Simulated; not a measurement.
# Run report: FeNi3, band-structure calculation

The run: band-structure calculation of FeNi3 (Pm-3m, 4 atoms in the cell). Method and program: DFT PBE, scalar-relativistic, plane waves, PAW, spin-polarised.

The structure derives from an entry of the Crystallography Open Database. Figures and captions count atoms from 1; the log counts them from 0 in places.

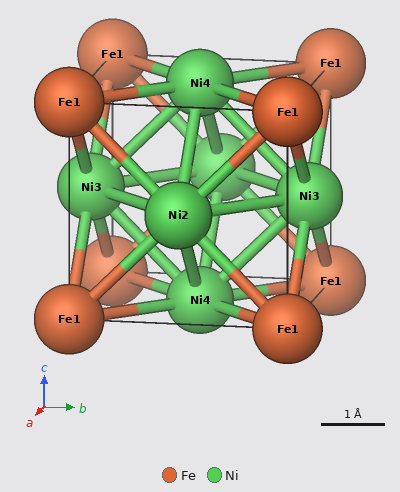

**Figure 1.** The input geometry (ball-and-stick view of the cell of the calculation, seen slightly off an axis; atoms are numbered from 1 in the order of the input). Near neighbours in the crystal (not all of them lie inside the picture): Fe has 12 Ni at 2.51 Å; Ni has 4 Fe at 2.51 Å and 8 Ni at 2.51 Å.

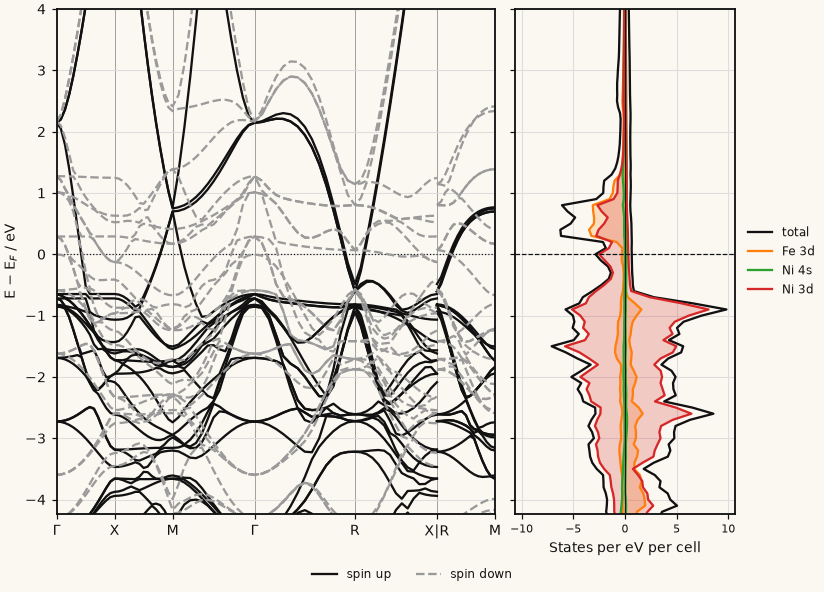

**Figure 2.** Band structure along Γ–X–M–Γ–R–X|R–M and density of states (projected on Löwdin-orthogonalised atomic shells), with energies from the Fermi level. Bands cross the Fermi level: a metal at this level of theory.

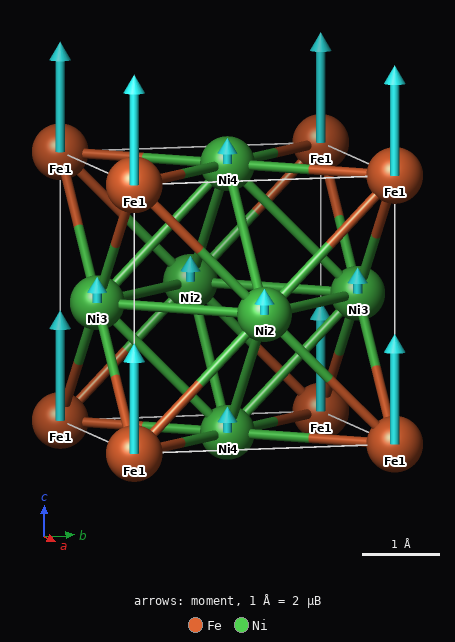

**Figure 3.** Magnetic moments of the sites as teal arrows (ball-and-stick view of the cell of the calculation, seen slightly off an axis; atoms are numbered from 1 in the order of the input); small moments hardly show. The run is collinear, so the axis drawn is arbitrary. Site moments: Fe1 (2.91 μB); all 3 Ni atoms (0.68 μB). They are counted near the atoms and needn't add up to the moment of the cell.

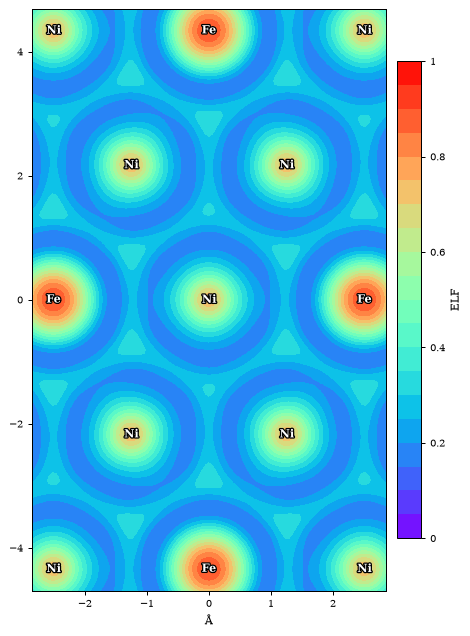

**Figure 4.** Electron localisation function on the (111) plane of the conventional cell. The section cuts through Fe and Ni sites. Fe–Ni (2.51 Å): the ELF is about 0.25 at the midpoint; no localised pair between them. Ni–Ni (2.51 Å): the ELF is about 0.25 at the midpoint (no shared electron pair). The strong features right at Fe and Ni lie inside the PAW spheres (semicore, d or f shells) and say nothing about bonding. In a PAW calculation such maps are meaningful between the atoms, not at the nuclei.

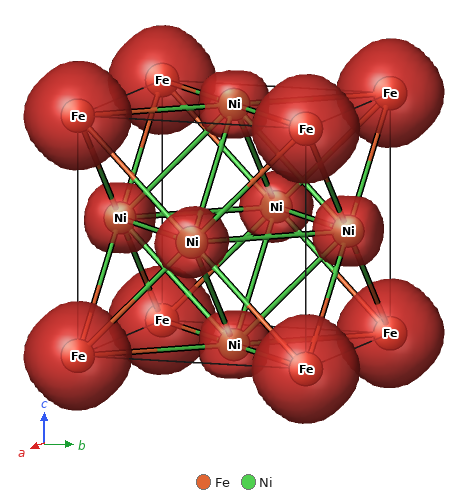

**Figure 5.** Isosurface of the spin density (up minus down) at +0.3 e/Å³ (red), seen slightly off an axis. Sticks mark near contacts. The outline is the cell set on symmetry axes. The cell of the calculation (4 atoms) carries 4.8 μB net.

These pictures come from the run below.

Input file:
```yaml
crystal:
  lattice:
    - [3.5436896736, 0.0, 0.0]
    - [0.0, 3.5436896736, 0.0]
    - [0.0, 0.0, 3.5436896736]
  atoms:
    - { symbol: Fe, position: [0.0, 0.0, 0.0], spin: 3.2 }
    - { symbol: Ni, position: [0.0, 0.5, 0.5], spin: 0.75 }
    - { symbol: Ni, position: [0.5, 0.0, 0.5], spin: 0.75 }
    - { symbol: Ni, position: [0.5, 0.5, 0.0], spin: 0.75 }
basis:
  ecutwfc: 420
kpoints:
  mp_grid: { grid: [12, 12, 12] }
  band_path:
    path:
      - [[0.0, 0.0, 0.0], [0.0, 0.5, 0.0], [0.5, 0.5, 0.0], [0.0, 0.0, 0.0], [0.5, 0.5, 0.5], [0.0, 0.5, 0.0]]
      - [[0.5, 0.5, 0.5], [0.5, 0.5, 0.0]]
    npoints: 14
hamiltonian:
  xc: pbe
scf:
  occupations: { method: gaussian, width: 0.1 }
  n_extra_bands: 10
output:
  forces: true
  stress: true
  eigenvalues: true
  populations: true
  dos: { projected: true, de: 0.02, nscf_kmesh: { grid: [18, 18, 18] } }
  bader: true
  write_density: true
  write_potential: true
  elf: true
  volumetric_format: npy
magnetization:
  spin_polarized: true
checkpoint:
  read: start.run
  write: ck
  compress: false
  write_wavefunctions: false
  write_every: 100000
```

Launch command:
```bash
dft run input.yaml --threads 1 --pin off --max-ram 2560MiB --backend cpu --events-out ev --progress --plain --runs-dir out
```

The program's output:
```
Warning: the band count 45 (scf.n_extra_bands) hosts the net moment |M| = 5.4500 μB (N_el = 70) but caps the reachable moment at 2·n_bands − N_el = 20.0000 μB, below the 46 bands that the automatic rule leaves for it — a moment growing past the seed, or the majority channel's smearing tail, pins there with fewer empty majority states than that count leaves; raise or omit scf.n_extra_bands unless the cap is intended
Warning: checkpoint.read: spin seed differs: saved 34006b38209a…, current 26531474617e…; the loaded state replaces the seed-built initial guess (but the starting_ns of a DFT+U solve that opens without the state's occupation matrices), so the run may converge into the producing seed's basin, or, where the symmetry group that follows from this deck's starting moments and starting_ns does not hold the saved magnetisation, lose that magnetisation at its first build. Where atoms have moved since the state was saved, this difference can also decide whether moments are moved with them. A self-consistent run of this deck without the state starts from its starting moments and, under a DFT+U term, its starting_ns
scf.n_extra_bands = 10 over 35 filled bands (N_el = 70.0): the run solves 45 bands
Engine: dft, x86_64-unknown-linux-gnu
Pseudopotentials: kind: paw
Pseudopotential: Fe, paw, valence charge 16, recommended cutoff 420 eV (normal), Fe.paw
Pseudopotential: Ni, paw, valence charge 18, recommended cutoff 420 eV (normal), Ni.paw
Functional definition: PBE
  parameter kappa = 0.804
  parameter beta = 0.06672455060314922
  exchange = pbe_x(kappa = kappa, mu = beta*pi^2/3)
  correlation = pbe_c(beta = beta)
Crystal: 4 atoms, lattice volume = 44.501 Å³
Basis set: ecut = 420 eV, 895 PW (Γ), exchange–correlation on 48×48×48 points (8 copies of the dense FFT grid, shifted against one another)
Bands: 45, of which v1, the nominal top of the filled ones, is band 35 counted from 1 (34 counted from 0)
Symmetry: 48 space group operations
Space group: Pm-3m (ITA 221), of the structure as read, at distance tolerance 3.5e-5 Å
Magnetic group: BNS 221.92 (UNI 1594), of the structure as read, at distance tolerance 3.5e-5 Å
k-points: 84 of 1728
Non-local potential: Fe, projectors of the file, l = 0: 3, l = 1: 2, l = 2: 3, l = 3: 1
Non-local potential: Ni, projectors of the file, l = 0: 3, l = 1: 2, l = 2: 3, l = 3: 1
PAW form: soft (Blöchl's): semilocal exchange-correlation on the pseudo side does not see the compensation charge
PAW one-centre angular grid: Fe, 590 points (default); XC on 64 Gauss nodes
PAW one-centre angular grid: Ni, 590 points (default); XC on 64 Gauss nodes
Initial density: read from a saved state, or passed on in memory by an earlier SCF of this step, an earlier step, the calling program or the single point that the run made first
Stability of the state it starts from, as read at its close in the collinear treatment: not read negative (Ritz values of 1 − χ₀K, real part plus size of imaginary part, from 0.89 to 1.3, by its mixing steps under the symmetry group of the SCF that read it); its run was given moments
Starting moments: Σ|m| = 5.45 μB on 4 of 4 sites; this step starts from the density that it was given
Initial wavefunctions: pseudopotential atomic-orbital guess
Functional: x = pbe(κ = 0.804, μ = 0.2195149727645171), c = pbe(β = 0.06672455060314922)
iter 1 solved again at ethr=7.54e-9 eV; its pass at ethr=3.10e-3 eV (dr2=5.28e-6 eV) is discarded
SCF iter   1: F=—  HF=-22000.016246 eV  |F-HF|=—  |Δ(HF+E_count)|=         —  Δρ=9.14e-7 (↑3.11e-7 ↓9.14e-7)  dr2=4.39e-10  dr2_m=6.27e-11  M=4.811 μB ∫|m|=5.302 μB  β_m=0.30  ethr=7.54e-9  ⟨swp⟩=3.9  Hψ=47287  notcnv=0
preconditioner: auto → Kerker (q_TF=auto, 2.942 Å⁻¹)  [metal: Δε(μ)=0.002 eV  Ē_g=8.666 eV  σ=0.100 eV  W_gap=0.01  n_scr=18 (ndim 8)  ℏωp=34.3 eV  f_vac=0.000  D(μ)=2.93/eV (n_scr^D=26)]
spin=Collinear: Kerker preconditioning applied to the charge; magnetization (m = ρ↑ − ρ↓) channel mixes plain (no charge-response kernel on spin).
SCF iter   2: F=-22000.016246 eV  HF=-22000.016246 eV  |F-HF|=1.66e-9  |Δ(HF+E_count)|=   1.83e-9  Δρ=1.68e-6 (↑4.69e-7 ↓1.68e-6)  dr2=1.71e-9  dr2_m=1.58e-10  M=4.811 μB ∫|m|=5.302 μB  ethr=1.00e-12  ⟨swp⟩=9.8  Hψ=44926  notcnv=0
SCF 1 converged in 2 iterations: F = -22000.016246 eV  dr2 = 1.71e-9
  greatest PAW one-centre occupation: 1.002 electrons in one spin orbital (limit 2), on the Fe atom at site 0 (counted from 0), in its partial waves of l = 1
NSCF: frozen V_eff on 86 k-points
NSCF: frozen V_eff on 220 k-points
SCF converged after 2 iterations
Magnetization: 4.8109 μB (37.4054 up, 32.5946 down)
Absolute magnetization: 5.3045 μB (∫|ρ↑−ρ↓|, with the PAW one-centre terms)
Spin contamination: 0.1025 ħ² per cell (⟨S²⟩ above its minimum at these occupations)
Per-site moments (μB) at R_I (Å): [(2.91155134373034, 1.0336288869321126), (0.6838869670796978, 1.0336288869321126), (0.6838869670796981, 1.0336288869321126), (0.6838869670796985, 1.0336288869321126)]
Free energy (F): -22000.016246 eV
Harris-Foulkes:  -22000.016246 eV  (|F-HF|=1.66e-9)
Internal energy: -22000.001603 eV  (E = F + TS)
E sigma→0 (E₀):  -22000.008925 eV
Entropy (-TS):   -0.014643 eV (-3.661 meV/atom)
Fermi energy:    18.299278 eV
--- Per-component energies (eV) ---
  E_band       = -1080.695632
  E_kinetic    = 1194.208419
  E_local      = -12488.442729  (includes V_loc(G=0)·N_el)
  E_nonlocal   = 2126.094748
  E_hartree    = 5220.514172
  E_xc         = -371.928261
  E_vxc        = -479.355328  (∫ρ·V_xc dr)
  E_paw        = -6255.580773  (= ΣΔE_a)
  E_vpaw       = -1874.233260  (= ΣTr[D̂ρ^β])
  E_aug_tail   = 0.001702  (compensation charges beyond the density's cutoff)
  E_ewald      = -11424.868882
  E_smearing   = -0.014643  (= −TS)
  E_closure    = -0.000000  (closes the sum)
  Σ components = -22000.016246   (vs F -22000.016246, Δ=0.00e0)
--- Forces (eV/Å), atoms counted from 1 ---
  atom   1  Fe    -0.00000000     0.00000000    -0.00000000
  atom   2  Ni     0.00000000    -0.00000000     0.00000000
  atom   3  Ni    -0.00000000     0.00000000     0.00000000
  atom   4  Ni    -0.00000000     0.00000000     0.00000000
  max |Σ_I F_I| component: 5.26e-29 eV/Å
--- Stress (GPa, compression-positive) ---
        0.000701       0.000000      -0.000000
        0.000000       0.000701      -0.000000
        0.000000       0.000000       0.000701
  P = ⅓ Tr σ = 0.0007 GPa (0.007 kbar)
--- Band table (eV; the first three rows and the last of 168) ---
  k-point 0 ↑: bands = ["-85.4828", "-85.4525", "-85.4525", "-70.8812", "-45.9151", "-45.9151", "-45.9151", "-45.8473", "-45.8473", "-45.8473", "-45.7715", "-45.7715", "-45.7715", "-36.9087", "-36.9087", "-36.9087", "9.1047", "12.9511", "12.9511", "13.6129", "13.6972", "13.6972", "13.6972", "15.5713", "15.5713", "15.5713", "16.6100", "16.6100", "17.4456", "17.4456", "17.4759", "17.5794", "17.5794", "17.5794", "17.6503", "17.6503", "17.6503", "20.4430", "20.4430", "20.4430", "27.0748", "27.0748", "27.4733", "32.3499", "32.3499"]
  k-point 1 ↑: bands = ["-85.4823", "-85.4529", "-85.4525", "-70.8811", "-45.9138", "-45.9138", "-45.9130", "-45.8476", "-45.8476", "-45.8474", "-45.7738", "-45.7725", "-45.7725", "-36.9091", "-36.9088", "-36.9088", "9.1949", "12.9801", "12.9940", "13.6459", "13.7245", "13.7283", "13.7283", "15.5387", "15.5957", "15.5957", "16.5759", "16.6203", "17.3930", "17.3930", "17.4048", "17.4223", "17.4514", "17.5775", "17.5775", "17.5794", "17.6503", "19.9704", "20.7313", "20.7313", "27.0964", "27.2968", "27.8924", "32.0155", "32.0155"]
  k-point 2 ↑: bands = ["-85.4810", "-85.4543", "-85.4525", "-70.8811", "-45.9100", "-45.9100", "-45.9069", "-45.8487", "-45.8487", "-45.8476", "-45.7803", "-45.7751", "-45.7751", "-36.9101", "-36.9089", "-36.9089", "9.4626", "13.0475", "13.1161", "13.7440", "13.8048", "13.8219", "13.8219", "15.4439", "15.6667", "15.6667", "16.4761", "16.6497", "16.9246", "16.9246", "17.2860", "17.3247", "17.4121", "17.4402", "17.4402", "17.5794", "17.6505", "18.9169", "21.4325", "21.4325", "27.1640", "27.4018", "29.3575", "30.9425", "30.9425"]
  k-point 83 ↓: bands = ["-84.5708", "-84.5708", "-84.5708", "-67.5073", "-45.0794", "-45.0496", "-45.0496", "-45.0496", "-44.9286", "-44.9286", "-44.9286", "-44.9006", "-44.9006", "-33.6163", "-33.6163", "-33.6163", "13.7924", "13.7924", "13.7924", "13.9131", "16.4222", "16.4222", "16.4222", "16.5916", "16.5916", "16.5916", "16.8822", "16.8822", "17.6953", "17.7293", "17.7293", "17.7293", "18.3666", "18.3666", "18.3666", "19.1009", "19.1009", "19.1009", "19.4432", "19.4432", "24.5023", "24.5023", "24.5023", "24.9744", "39.3325"]
--- Löwdin populations: 4 sites ---
  site symbol       q [e]    m [muB]
     0     Fe     15.6983     2.9505
     1     Ni     17.7971     0.6770
     2     Ni     17.7971     0.6770
     3     Ni     17.7971     0.6770
  spilling = 0.013006 (of n_electrons = 70.000000)
--- Bader charges: 4 sites ---
  site symbol  charge [e]  shift [e]    m [muB]
     0     Fe      0.4144     0.0014     2.9414
     1     Ni     -0.1381     0.0005     0.6232
     2     Ni     -0.1381     0.0005     0.6232
     3     Ni     -0.1381     0.0005     0.6232
  estimated error of the sums over rays = 4.5e-4 e
```

File bader_charges.tsv:
```
# site	symbol	x_ang	y_ang	z_ang	partial_charge_e	electrons	volume_ang3	relative_density_drop	shared_charge_e	partial_wave_shift_e	spin_moment_mub
# quadrature_error_electrons = 4.5e-4
0	Fe	0.0000	0.0000	0.0000	0.41438	25.58562	10.58	-	0.41438	0.00136	2.94143
1	Ni	0.0000	1.7718	1.7718	-0.13813	28.13813	11.31	-	-0.13813	0.00045	0.62315
2	Ni	1.7718	0.0000	1.7718	-0.13813	28.13813	11.31	-	-0.13813	0.00045	0.62315
3	Ni	1.7718	1.7718	0.0000	-0.13813	28.13813	11.31	-	-0.13813	0.00045	0.62315
```

File populations.tsv:
```
# site	symbol	l	j	q_up	q_dn
# orbitals = lowdin
# n_electrons = 70.000000
# spilling = 0.013006
0	Fe	0_3S	-	0.994087	0.994727
0	Fe	0_4S	-	0.489299	0.495113
0	Fe	1_3P	-	2.998747	2.998527
0	Fe	2_3D	-	4.842277	1.885514
1	Ni	0_3S	-	0.997901	0.997918
1	Ni	0_4S	-	0.469506	0.490388
1	Ni	1_3P	-	2.999126	2.998980
1	Ni	2_3D	-	4.770495	4.072785
2	Ni	0_3S	-	0.997901	0.997918
2	Ni	0_4S	-	0.469506	0.490388
2	Ni	1_3P	-	2.999126	2.998980
2	Ni	2_3D	-	4.770495	4.072785
3	Ni	0_3S	-	0.997901	0.997918
3	Ni	0_4S	-	0.469506	0.490388
3	Ni	1_3P	-	2.999126	2.998980
3	Ni	2_3D	-	4.770495	4.072785
```

Key numbers:

| quantity | value |
| --- | --- |
| outcome | converged |
| space group (tolerance 0.01 Å) | Pm-3m (221) |
| electrons treated | 70 |
| free energy | −22000.0162 eV |
| Fermi energy | 18.299 eV |
| gap on the k-point mesh | none (metallic) |
| net moment of the cell | 4.81 μB |
| integrated absolute moment | 5.30 μB |
| pressure | 0.00 GPa |
| largest force (length of the vector) | under 0.001 eV/Å |
| hardware | 1 thread of Intel Xeon (Emerald Rapids), 128 GiB of memory available, shared host |
| wall time | 46 s |
| peak memory | 0.72 GiB |

Notes on the run: no lower state was ruled out.
